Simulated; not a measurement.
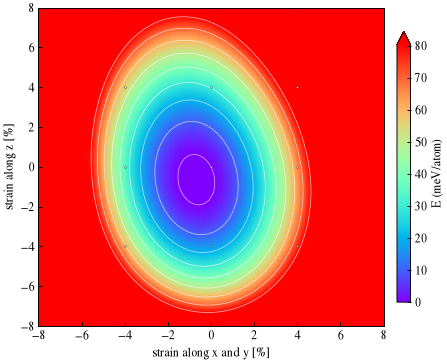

Si (P6_3/mmc, No. 194; 4 atoms in the cell). The cell is strained homogeneously, by one strain along x and y and another along z, with fractional coordinates fixed (x along [1 0 0], z along [0 0 1] of the conventional cell). The first coordinate is: strain along x and y; the second: strain along z. The grid has 5 × 5 points. All energies are given in meV/atom relative to the lowest grid point. The reference cell is the one listed in the database, not relaxed at this level. Computed with DFT LDA, scalar-relativistic, plane waves, PAW. Settings: cutoff 420 eV, k-mesh 12×12×6 in the order of the run's cell vectors, gaussian smearing 0.03 eV, no spin polarisation.

In the figure: a smooth colour map with a few white contour lines, dots at the grid points, one colour for all values above the top of the scale. Between grid points the surface is interpolated.

Estimate the clamped-ion elastic constants that this map fixes.

With the cell volume of 80.5 Å³, the curvatures of the interpolated surface at its minimum give C₁₁ + C₂₂ + 2C₁₂ ≈ 530 GPa, C₃₃ ≈ 250 GPa and C₁₃ + C₂₃ ≈ 41 GPa (clamped ions, Cartesian axes of the cell). A stretch of 1 % along z with free sides (kept equal in x and y) would change the in-plane lengths by about −0.08 %.
